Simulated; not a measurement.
## ReW$_{15}$S$_{32}$ (charge +1): single-point calculation (part 2 of 3)

The same run, continued: ReW$_{15}$S$_{32}$ (defect cell, 48 atoms in the cell, total charge +1); DFT, PBE, dispersion d3bj, plane waves, PAW, Ueff = -5 eV on W d, spin-polarised; cutoff 420 eV, 2×2×2 k-mesh, Gaussian smearing of 0.01 eV, collinear spins. The structure derives from a Materials Project entry. Some settings of this run were made unusual or wrong on purpose.

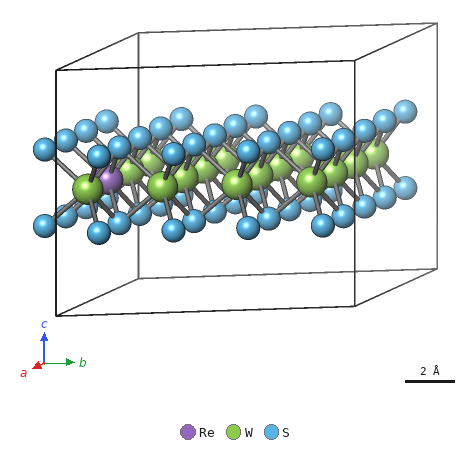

The structure (ball-and-stick view of the cell of the calculation, with the vacuum cut short, seen slightly off an axis; bonded neighbours outside the cell are drawn too). An atom can appear more than once, as a periodic image.

Output, continued
```
--- Forces (eV/Å), atoms counted from 1 ---
  atom   1  Re     0.00000000     0.00000000     0.00000000
  atom   2  W     -0.00167847    -0.02072418     0.00000000
  atom   3  W     -0.01761518    -0.01017013     0.00000000
  atom   4  W     -0.01878690     0.00890850     0.00000000
  atom   5  W      0.00167847    -0.02072418     0.00000000
  atom   6  W     -0.00000000    -0.00080190     0.00000000
  atom   7  W     -0.00069446     0.00040095     0.00000000
  atom   8  W     -0.01710843     0.01181568     0.00000000
  atom   9  W      0.01761518    -0.01017013     0.00000000
  atom  10  W      0.00069446     0.00040095     0.00000000
  atom  11  W     -0.00000000     0.02034025     0.00000000
  atom  12  W      0.00660987     0.00381621     0.00000000
  atom  13  W      0.01878690     0.00890850     0.00000000
  atom  14  W      0.01710843     0.01181568     0.00000000
  atom  15  W     -0.00660987     0.00381621     0.00000000
  atom  16  W      0.00000000    -0.00763242     0.00000000
  atom  17  S      0.02400902    -0.01386161     0.00416913
  atom  18  S      0.00000000     0.02772323     0.00416913
  atom  19  S     -0.00100746     0.00018267     0.01872820
  atom  20  S     -0.00034553    -0.00096382     0.01872820
  atom  21  S      0.00238779     0.00137859     0.02235060
  atom  22  S      0.00100746     0.00018267     0.01872820
  atom  23  S      0.00000000     0.00000000     0.01123132
  atom  24  S      0.00066193     0.00078115     0.01872820
  atom  25  S     -0.00263786     0.00152297     0.01341393
  atom  26  S      0.00034553    -0.00096382     0.01872820
  atom  27  S     -0.00066193     0.00078115     0.01872820
  atom  28  S      0.00000000    -0.00304593     0.01341393
  atom  29  S      0.00000000    -0.00275718     0.02235060
  atom  30  S     -0.02400902    -0.01386161     0.00416913
  atom  31  S     -0.00238779     0.00137859     0.02235060
  atom  32  S      0.00263786     0.00152297     0.01341393
  atom  33  S      0.02400902    -0.01386161    -0.00416913
  atom  34  S     -0.00000000     0.02772323    -0.00416913
  atom  35  S     -0.00100746     0.00018267    -0.01872820
  atom  36  S     -0.00034553    -0.00096382    -0.01872820
  atom  37  S      0.00238779     0.00137859    -0.02235060
  atom  38  S      0.00100746     0.00018267    -0.01872820
  atom  39  S      0.00000000     0.00000000    -0.01123132
  atom  40  S      0.00066193     0.00078115    -0.01872820
  atom  41  S     -0.00263786     0.00152297    -0.01341393
  atom  42  S      0.00034553    -0.00096382    -0.01872820
  atom  43  S     -0.00066193     0.00078115    -0.01872820
  atom  44  S      0.00000000    -0.00304593    -0.01341393
  atom  45  S      0.00000000    -0.00275718    -0.02235060
  atom  46  S     -0.02400902    -0.01386161    -0.00416913
  atom  47  S     -0.00238779     0.00137859    -0.02235060
  atom  48  S      0.00263786     0.00152297    -0.01341393
  max |Σ_I F_I| component: 6.81e-17 eV/Å
--- Band table (eV; the first three rows and the last of 8) ---
  k-point 0 ↑: bands = ["-80.6630", "-74.1871", "-74.1847", "-74.1847", "-74.1799", "-74.1799", "-74.1775", "-74.0510", "-74.0480", "-74.0480", "-74.0404", "-74.0363", "-74.0335", "-74.0335", "-74.0325", "-74.0325", "-42.5786", "-42.5719", "-42.5719", "-38.6116", "-38.5919", "-38.5919", "-38.5579", "-38.5559", "-38.5559", "-38.5361", "-38.4892", "-38.4892", "-38.4625", "-38.4625", "-38.4585", "-38.4482", "-38.4482", "-38.4316", "-38.4316", "-38.4214", "-38.4204", "-38.4204", "-38.4177", "-38.3845",
      "-38.3829", "-38.3540", "-38.3540", "-38.3394", "-38.3346", "-38.3322", "-38.3145", "-38.3138", "-38.3138", "-38.3128", "-38.3128", "-38.2882", "-38.2882", "-38.2877", "-38.2837", "-38.2837", "-38.2674", "-38.2674", "-38.2663", "-38.2413", "-38.2413", "-38.2254", "-38.1920", "-38.1920", "-15.0686", "-14.2412", "-14.1326", "-14.1326", "-14.0408", "-14.0408", "-14.0170", "-13.4605", "-13.1712", "-13.1215", "-13.1215", "-13.0366", "-13.0366", "-13.0299", "-13.0299", "-13.0075",
      "-12.9025", "-12.8468", "-12.8468", "-12.8420", "-12.7994", "-12.7934", "-12.7934", "-12.7662", "-12.7662", "-12.6650", "-12.6146", "-12.6146", "-12.5923", "-12.5826", "-12.5773", "-12.5773", "-6.8004", "-6.7502", "-6.7502", "-6.5888", "-6.0528", "-5.9618", "-5.9618", "-5.9281", "-5.9231", "-5.9231", "-5.7959", "-5.7424", "-5.7424", "-5.7123", "-5.7123", "-5.6433", "-5.6433", "-5.6252", "-5.5825", "-5.5592", "-5.5592", "-5.5400", "-5.4440", "-5.4186",
      "-5.4186", "-4.7466", "-4.7238", "-4.7238", "-4.6812", "-4.6812", "-4.6739", "-4.6338", "-4.6338", "-4.5954", "-4.3800", "-4.3800", "-4.3348", "-4.3105", "-4.2815", "-4.2815", "-4.2468", "-4.2468", "-4.2166", "-4.1325", "-4.1325", "-4.1141", "-3.8704", "-3.8499", "-3.8484", "-3.8484", "-3.7784", "-3.7784", "-3.7106", "-3.7106", "-3.6871", "-3.5788", "-3.5788", "-3.5605", "-3.4886", "-3.4648", "-3.4648", "-3.0620", "-3.0620", "-3.0514",
      "-3.0514", "-2.9602", "-2.9445", "-2.9445", "-2.9285", "-2.4213", "-2.4213", "-2.4128", "-2.3474", "-2.2518", "-2.2518", "-2.1903", "-2.1754", "-2.1754", "-2.1742", "-2.1374", "-2.1359", "-2.1359", "-2.1194", "-2.1194", "-2.1072", "-1.9127", "-1.8970", "-1.8970", "-1.8667", "-1.8667", "-1.8402", "-1.8402", "-1.8211", "-1.5048", "-1.4307", "-1.4307", "-1.4190", "-1.2422", "-1.2422", "-1.0356", "-1.0336", "-1.0336", "-0.9667", "-0.9667",
      "-0.9522", "-0.8378", "-0.8378", "-0.7417", "-0.7195", "-0.6945", "-0.6945", "-0.2079", "1.6860", "1.8147", "1.8147", "2.1549", "2.1549", "2.2037", "2.2604", "2.2718", "2.2718", "2.2729", "2.3700", "2.3700", "2.3857", "2.3857", "2.4056", "2.4256", "2.4256", "2.4422", "2.4679", "2.4679", "2.6831", "2.6831", "2.7538", "2.7538", "2.7970", "2.8830", "2.8851", "2.8851", "2.9308", "2.9308", "2.9383", "3.0458",
      "3.0458", "3.0491", "3.1206", "3.1206", "3.1425", "3.1425", "3.1722", "3.1725", "3.2632", "3.2632", "3.2973", "3.3094", "3.3094", "3.3152", "3.7066", "3.7066", "3.7897"]
  k-point 1 ↑: bands = ["-80.6630", "-74.1871", "-74.1847", "-74.1847", "-74.1799", "-74.1799", "-74.1775", "-74.0510", "-74.0480", "-74.0480", "-74.0404", "-74.0363", "-74.0335", "-74.0335", "-74.0325", "-74.0325", "-42.5786", "-42.5719", "-42.5719", "-38.6116", "-38.5919", "-38.5919", "-38.5579", "-38.5559", "-38.5559", "-38.5361", "-38.4892", "-38.4892", "-38.4625", "-38.4625", "-38.4584", "-38.4482", "-38.4482", "-38.4316", "-38.4316", "-38.4214", "-38.4203", "-38.4203", "-38.4177", "-38.3845",
      "-38.3829", "-38.3540", "-38.3540", "-38.3394", "-38.3346", "-38.3322", "-38.3145", "-38.3138", "-38.3138", "-38.3128", "-38.3128", "-38.2882", "-38.2882", "-38.2877", "-38.2837", "-38.2837", "-38.2674", "-38.2674", "-38.2663", "-38.2413", "-38.2413", "-38.2254", "-38.1920", "-38.1920", "-15.0686", "-14.2412", "-14.1326", "-14.1326", "-14.0408", "-14.0408", "-14.0171", "-13.4605", "-13.1712", "-13.1215", "-13.1215", "-13.0366", "-13.0366", "-13.0299", "-13.0299", "-13.0075",
      "-12.9025", "-12.8468", "-12.8468", "-12.8420", "-12.7994", "-12.7934", "-12.7934", "-12.7662", "-12.7662", "-12.6650", "-12.6146", "-12.6146", "-12.5923", "-12.5826", "-12.5773", "-12.5773", "-6.8004", "-6.7502", "-6.7502", "-6.5888", "-6.0528", "-5.9618", "-5.9618", "-5.9281", "-5.9231", "-5.9231", "-5.7959", "-5.7424", "-5.7424", "-5.7123", "-5.7123", "-5.6433", "-5.6433", "-5.6252", "-5.5825", "-5.5592", "-5.5592", "-5.5400", "-5.4440", "-5.4186",
      "-5.4186", "-4.7466", "-4.7238", "-4.7238", "-4.6812", "-4.6812", "-4.6739", "-4.6338", "-4.6338", "-4.5954", "-4.3800", "-4.3800", "-4.3348", "-4.3105", "-4.2815", "-4.2815", "-4.2468", "-4.2468", "-4.2166", "-4.1325", "-4.1325", "-4.1141", "-3.8704", "-3.8499", "-3.8484", "-3.8484", "-3.7784", "-3.7784", "-3.7106", "-3.7106", "-3.6871", "-3.5788", "-3.5788", "-3.5605", "-3.4886", "-3.4648", "-3.4648", "-3.0620", "-3.0620", "-3.0514",
      "-3.0514", "-2.9602", "-2.9445", "-2.9445", "-2.9285", "-2.4213", "-2.4213", "-2.4128", "-2.3474", "-2.2518", "-2.2518", "-2.1903", "-2.1754", "-2.1754", "-2.1742", "-2.1374", "-2.1359", "-2.1359", "-2.1194", "-2.1194", "-2.1072", "-1.9127", "-1.8970", "-1.8970", "-1.8667", "-1.8667", "-1.8402", "-1.8402", "-1.8211", "-1.5048", "-1.4307", "-1.4307", "-1.4190", "-1.2422", "-1.2422", "-1.0356", "-1.0336", "-1.0336", "-0.9668", "-0.9668",
      "-0.9522", "-0.8378", "-0.8378", "-0.7417", "-0.7195", "-0.6945", "-0.6945", "-0.2079", "1.6860", "1.8147", "1.8147", "2.1549", "2.1549", "2.2038", "2.2604", "2.2719", "2.2719", "2.2729", "2.3700", "2.3700", "2.3857", "2.3857", "2.4056", "2.4256", "2.4256", "2.4422", "2.4679", "2.4679", "2.6831", "2.6831", "2.7538", "2.7538", "2.7970", "2.8830", "2.8851", "2.8851", "2.9308", "2.9308", "2.9383", "3.0458",
      "3.0458", "3.0491", "3.1206", "3.1206", "3.1425", "3.1425", "3.1722", "3.1725", "3.2632", "3.2632", "3.2973", "3.3094", "3.3094", "3.3152", "3.7066", "3.7066", "3.7897"]
  k-point 2 ↑: bands = ["-80.6630", "-74.1870", "-74.1847", "-74.1847", "-74.1799", "-74.1799", "-74.1775", "-74.0502", "-74.0492", "-74.0480", "-74.0389", "-74.0376", "-74.0335", "-74.0332", "-74.0326", "-74.0325", "-42.5786", "-42.5719", "-42.5719", "-38.6019", "-38.5862", "-38.5838", "-38.5673", "-38.5628", "-38.5380", "-38.5177", "-38.5157", "-38.4992", "-38.4824", "-38.4805", "-38.4573", "-38.4497", "-38.4486", "-38.4395", "-38.4313", "-38.4312", "-38.4304", "-38.4222", "-38.4147", "-38.3773",
      "-38.3603", "-38.3494", "-38.3461", "-38.3394", "-38.3289", "-38.3244", "-38.3212", "-38.3141", "-38.3127", "-38.3014", "-38.2959", "-38.2890", "-38.2883", "-38.2852", "-38.2832", "-38.2830", "-38.2675", "-38.2630", "-38.2606", "-38.2395", "-38.2371", "-38.2343", "-38.2195", "-38.1950", "-14.8749", "-14.7383", "-14.3179", "-14.3025", "-13.5793", "-13.5657", "-13.5544", "-13.5038", "-13.4297", "-13.2924", "-13.2785", "-13.2194", "-13.1564", "-13.1403", "-12.9615", "-12.9510",
      "-12.9088", "-12.9042", "-12.8967", "-12.8522", "-12.8201", "-12.8028", "-12.7905", "-12.7435", "-12.7007", "-12.6638", "-12.6054", "-12.5890", "-12.5783", "-12.5648", "-12.4968", "-12.4933", "-6.5438", "-6.4592", "-6.3809", "-6.3572", "-6.3533", "-6.3407", "-6.2558", "-6.2067", "-6.0429", "-6.0391", "-5.9217", "-5.8772", "-5.8122", "-5.8087", "-5.7734", "-5.7461", "-5.7162", "-5.7155", "-5.5915", "-5.5699", "-5.4944", "-5.4700", "-5.1167", "-5.0343",
      "-4.7872", "-4.7673", "-4.7276", "-4.7224", "-4.7160", "-4.6940", "-4.6933", "-4.6760", "-4.6520", "-4.5885", "-4.5755", "-4.5501", "-4.5079", "-4.4928", "-4.4677", "-4.4667", "-4.4627", "-4.4368", "-3.9636", "-3.8780", "-3.8531", "-3.8388", "-3.8066", "-3.7588", "-3.7397", "-3.7197", "-3.7151", "-3.6966", "-3.6944", "-3.6762", "-3.6661", "-3.6244", "-3.6049", "-3.5880", "-3.5206", "-3.4588", "-3.2353", "-3.1747", "-3.1035", "-3.0811",
      "-2.8852", "-2.7096", "-2.6220", "-2.5851", "-2.5742", "-2.5559", "-2.5408", "-2.5183", "-2.5159", "-2.4480", "-2.4243", "-2.4192", "-2.4054", "-2.3990", "-2.3619", "-2.3493", "-2.3132", "-2.2783", "-2.2496", "-2.2474", "-2.2331", "-2.2200", "-1.8423", "-1.8085", "-1.8052", "-1.7972", "-1.6651", "-1.5827", "-1.5770", "-1.5701", "-1.5424", "-1.4428", "-1.4399", "-1.3652", "-1.2091", "-1.1972", "-1.1099", "-1.0439", "-0.9172", "-0.8563",
      "-0.7713", "-0.7573", "-0.7401", "-0.7131", "-0.4212", "-0.3562", "-0.3538", "-0.2993", "1.6287", "1.6860", "1.7155", "1.9780", "1.9903", "2.0118", "2.0319", "2.1084", "2.2404", "2.2633", "2.2789", "2.3748", "2.3887", "2.4413", "2.4729", "2.4969", "2.5132", "2.5309", "2.5439", "2.5643", "2.5899", "2.6267", "2.6530", "2.6626", "2.7106", "2.7227", "2.7307", "2.8186", "2.8256", "2.8382", "2.8513", "2.9639",
      "3.0064", "3.0131", "3.0177", "3.0747", "3.1174", "3.1310", "3.1478", "3.2104", "3.2666", "3.2824", "3.4126", "3.5848", "3.6056", "3.6510", "3.6776", "3.6996", "3.7178"]
  k-point 3 ↓: bands = ["-80.6630", "-74.1870", "-74.1847", "-74.1847", "-74.1799", "-74.1799", "-74.1775", "-74.0502", "-74.0492", "-74.0480", "-74.0389", "-74.0376", "-74.0335", "-74.0332", "-74.0326", "-74.0325", "-42.5786", "-42.5719", "-42.5718", "-38.6019", "-38.5862", "-38.5839", "-38.5673", "-38.5628", "-38.5380", "-38.5177", "-38.5157", "-38.4992", "-38.4824", "-38.4805", "-38.4573", "-38.4497", "-38.4486", "-38.4395", "-38.4313", "-38.4312", "-38.4304", "-38.4222", "-38.4147", "-38.3773",
      "-38.3603", "-38.3494", "-38.3461", "-38.3394", "-38.3289", "-38.3244", "-38.3212", "-38.3141", "-38.3127", "-38.3014", "-38.2959", "-38.2890", "-38.2883", "-38.2852", "-38.2832", "-38.2830", "-38.2675", "-38.2630", "-38.2606", "-38.2395", "-38.2371", "-38.2343", "-38.2195", "-38.1950", "-14.8749", "-14.7383", "-14.3179", "-14.3025", "-13.5793", "-13.5657", "-13.5544", "-13.5038", "-13.4297", "-13.2924", "-13.2785", "-13.2194", "-13.1564", "-13.1403", "-12.9615", "-12.9510",
      "-12.9088", "-12.9042", "-12.8967", "-12.8522", "-12.8201", "-12.8028", "-12.7905", "-12.7435", "-12.7007", "-12.6638", "-12.6054", "-12.5890", "-12.5783", "-12.5648", "-12.4968", "-12.4933", "-6.5438", "-6.4592", "-6.3809", "-6.3572", "-6.3533", "-6.3407", "-6.2558", "-6.2067", "-6.0429", "-6.0391", "-5.9217", "-5.8772", "-5.8122", "-5.8087", "-5.7734", "-5.7461", "-5.7162", "-5.7155", "-5.5915", "-5.5699", "-5.4944", "-5.4700", "-5.1167", "-5.0343",
      "-4.7872", "-4.7673", "-4.7276", "-4.7224", "-4.7160", "-4.6940", "-4.6933", "-4.6760", "-4.6520", "-4.5885", "-4.5755", "-4.5501", "-4.5079", "-4.4928", "-4.4677", "-4.4667", "-4.4627", "-4.4368", "-3.9636", "-3.8780", "-3.8531", "-3.8388", "-3.8066", "-3.7588", "-3.7397", "-3.7197", "-3.7151", "-3.6966", "-3.6944", "-3.6762", "-3.6661", "-3.6244", "-3.6049", "-3.5880", "-3.5206", "-3.4588", "-3.2353", "-3.1747", "-3.1035", "-3.0811",
      "-2.8852", "-2.7096", "-2.6220", "-2.5851", "-2.5742", "-2.5559", "-2.5408", "-2.5183", "-2.5159", "-2.4480", "-2.4243", "-2.4192", "-2.4054", "-2.3990", "-2.3619", "-2.3493", "-2.3132", "-2.2783", "-2.2496", "-2.2474", "-2.2331", "-2.2200", "-1.8423", "-1.8085", "-1.8052", "-1.7972", "-1.6651", "-1.5827", "-1.5770", "-1.5701", "-1.5424", "-1.4428", "-1.4399", "-1.3652", "-1.2091", "-1.1972", "-1.1099", "-1.0439", "-0.9172", "-0.8563",
      "-0.7713", "-0.7573", "-0.7401", "-0.7131", "-0.4212", "-0.3562", "-0.3538", "-0.2993", "1.6287", "1.6860", "1.7155", "1.9780", "1.9904", "2.0118", "2.0319", "2.1084", "2.2404", "2.2633", "2.2789", "2.3748", "2.3887", "2.4413", "2.4729", "2.4969", "2.5131", "2.5309", "2.5439", "2.5643", "2.5899", "2.6267", "2.6530", "2.6626", "2.7106", "2.7227", "2.7307", "2.8186", "2.8256", "2.8382", "2.8513", "2.9639",
      "3.0064", "3.0130", "3.0177", "3.0747", "3.1174", "3.1310", "3.1478", "3.2104", "3.2666", "3.2824", "3.4126", "3.5848", "3.6056", "3.6510", "3.6776", "3.6996", "3.7178"]
Occupation matrices written to [file]
```

The run behind this (48 atoms in its input) needed 2.5 min on 4 threads of Intel Xeon Platinum 8488C (Sapphire Rapids), with a peak memory of 8.4 GiB. Launch command: `dft run input.yaml --threads 4 --pin off --max-ram 10240MiB --backend cpu --events-out ev --progress --plain --runs-dir out`. The host was shared, and the program was a development build.
